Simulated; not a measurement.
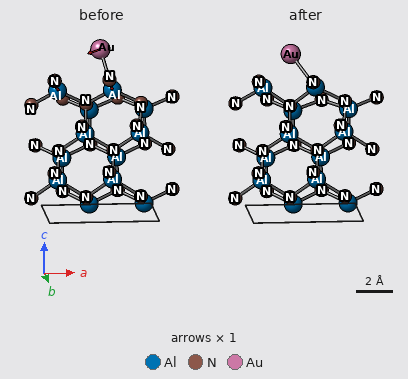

The structure of a slab of composition Al12AuN12 (cut from the P6_3mc phase) before (left) and after (right) a constrained relaxation, at one scale. The red arrows give the displacements, at their true length.

A ball-and-stick model of the cell of the calculation, outlined in the plane, without the vacuum (origin shifted), seen from a free direction.

Case: Au put near a bridge Al-N site. The slab is the (1 0 0) face of AlN with Au on it. 12 atoms are held fixed.

Computed with DFT PBE+D3(BJ), scalar-relativistic, plane waves, PAW. (plane-wave cutoff 420 eV; k-point mesh 5 × 6 × 1; occupations gaussian; smearing width 0.05 eV; collinear spin; dipole correction; atoms relaxed in a fixed cell; force threshold 0.02 eV/Å; at most 70 steps)

Question: Summarise the run.

Answer: The run was cut off at its time limit before it had confirmed the relaxation, so the last structure need not be the relaxed one. Over 7 geometry steps the energy falls by 0.491 eV per cell of the calculation. The largest force component goes from 1.5 to 0.094 eV/Å. The largest move is that of the Au atom, 0.85 Å at 76° to the normal (−c side). Largest moves by element: Au 0.85 Å, Al 0.24 Å, N 0.14 Å. The cell doesn't change. Some distances before and after: Al–N 1.949 → 1.861 Å, Al–N 1.770 → 1.827 Å, Al–N 1.838 → 1.894 Å, Al–N 1.838 → 1.872 Å. Bond angles that change, for instance: N–Al–Au 119.9° → 136.9°, N–Al–Au 92.5° → 104.8°, Al–N–Al 115.5° → 105.2°. The run took 12 min on 4 threads of Intel(R) Xeon(R) Platinum 8488C (Sapphire Rapids), with other jobs on the host, peak memory 2.8 GiB.

Limits of the set-up: the periodic images lie only 5.0 Å apart, so the values are limited by the cell's size.
